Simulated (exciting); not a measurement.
**A series of single points on LiF**

System: LiF (Fm-3m, 2 atoms in the cell).
Method: Kohn-Sham DFT of a periodic cell, PBE, all-electron LAPW+lo, shipped species files, no spin polarisation (exciting sodium).

The 6 runs differ only in the geometry, by an even scaling of the cell at fixed fractional positions. The structure derives from an entry of the Crystallography Open Database.

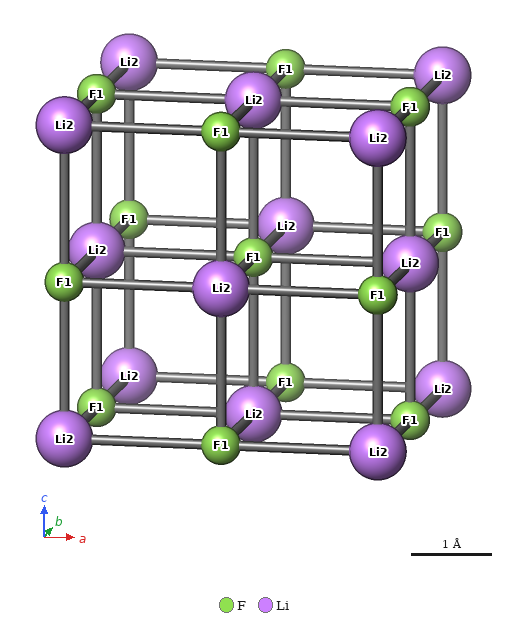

Figure 1. The structure of run 4 (ball-and-stick view of the cell 4 times as large as that of the calculation, set on its symmetry axes, seen slightly off an axis; atoms are numbered from 1 in the order of the input).

**Input of run 4**
```
<input>
  <title>LiF</title>
  <structure speciespath="./" tshift="false">
    <crystal scale="1">
      <basevect>0.000000000000 3.805908414996 3.805908414996</basevect>
      <basevect>3.805908414996 0.000000000000 3.805908414996</basevect>
      <basevect>3.805908414996 3.805908414996 0.000000000000</basevect>
    </crystal>
    <species speciesfile="F.xml" rmt="1.45">
      <atom coord="0.500000000000 0.500000000000 0.500000000000"/>
    </species>
    <species speciesfile="Li.xml" rmt="1.7">
      <atom coord="0.000000000000 0.000000000000 0.000000000000"/>
    </species>
  </structure>
  <groundstate do="fromscratch" ngridk="11 11 11" rgkmax="7.5" gmaxvr="14" lmaxapw="10" lmaxmat="10" lmaxvr="8" xctype="GGA_PBE" stype="Fermi Dirac" swidth="0.00183747" nempty="10" ValenceRelativity="zora" epsengy="1e-05" epspot="1e-05" maxscl="60" tforce="true" outputlevel="normal"/>
</input>
```

Command:
```bash
OMP_NUM_THREADS=1 exciting_smp
```

Lattice vectors (Å) and fractional positions of run 4:
```
   0.000000    2.014000    2.014000
   2.014000    0.000000    2.014000
   2.014000    2.014000    0.000000
F   0.500000  0.500000  0.500000
Li  0.000000  0.000000  0.000000
```

Run 2 has the same physical settings and fractional positions; its lattice vectors (Å) are:
```
   0.000000    1.986780    1.986780
   1.986780    0.000000    1.986780
   1.986780    1.986780    0.000000
```

**Results, with one run withheld**

```csv
run,volume per atom (Å³),"free energy per atom, from the lowest run given (meV)",gap on the mesh (eV)
1,7.679,15.24,9.67
2,7.842,?,?
3,8.006,4.18,9.28
4,8.169,1.30,9.10
5,8.333,0.00,8.93
6,8.659,1.39,8.60
```

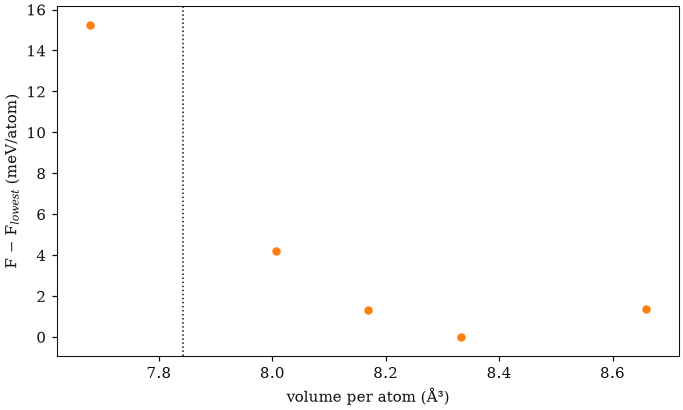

Figure 2. Free energy per atom of the runs given; the dotted line marks run 2.

Estimate the energy of run 2 from the others.

A cubic polynomial in V^(−2/3) (the Birch–Murnaghan form), fitted to the 5 runs given, misses them by at most 0.01 meV per atom. With x = V^(−2/3) − 0.24676 Å⁻², it reads F = 1.4563 + 658.76 x + 68262 x² + 44188 x³ (meV per atom). At run 2 it gives 8.77 meV per atom, and the run itself gives 8.73. The fit has its minimum at 8.405 Å³ per atom, where V d²F/dV² gives 67.1 GPa: the bulk modulus at this level, since symmetry fixes the shape and the positions. The gap on the mesh goes, without turning, from 9.67 eV in run 1 to 8.60 eV in run 6; run 2 has 9.47 eV. These are gaps of this functional on this mesh, which can miss the band edges; they aren't the measured gap.

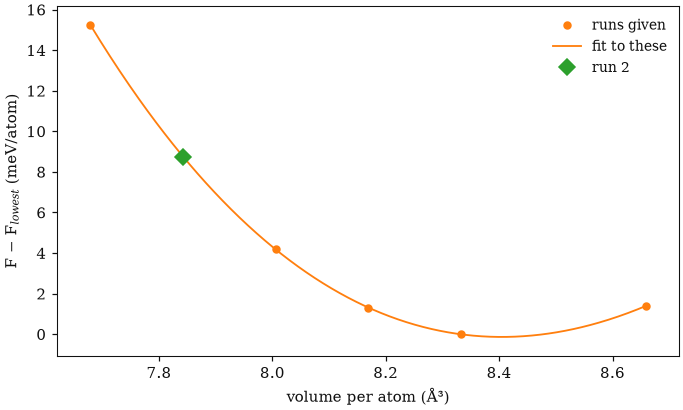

Figure 3. The fit and the withheld run.

**Some lines of the output (run 2)**
```
[...]
 Total energy                               :      -107.54904739
 Fermi energy                               :         0.14894258
 Estimated fundamental gap                  :         0.34797920
 Absolute change in total energy   (target) :  0.256208E-04  ( 0.100000E-04)
 Total energy                               :      -107.54905151
 Fermi energy                               :         0.14894250
 Estimated fundamental gap                  :         0.34797931
 Absolute change in total energy   (target) :  0.411307E-05  ( 0.100000E-04)
 Total energy                               :      -107.54905051
 Fermi energy                               :         0.14894251
 Estimated fundamental gap                  :         0.34797929
 Absolute change in total energy   (target) :  0.100222E-05  ( 0.100000E-04)
 Total energy                               :      -107.54905078
 Estimated fundamental gap                  :         0.34797930
```

Wall times with 2 atoms in the input: PBE equation of state (5 runs), 34 s to 1.7 min each; PBE single point, 42 s. They ran on one thread of Intel Xeon 6975P-C (Granite Rapids). The times give a sense of scale, and aren't a controlled comparison. The hosts were shared with other jobs.
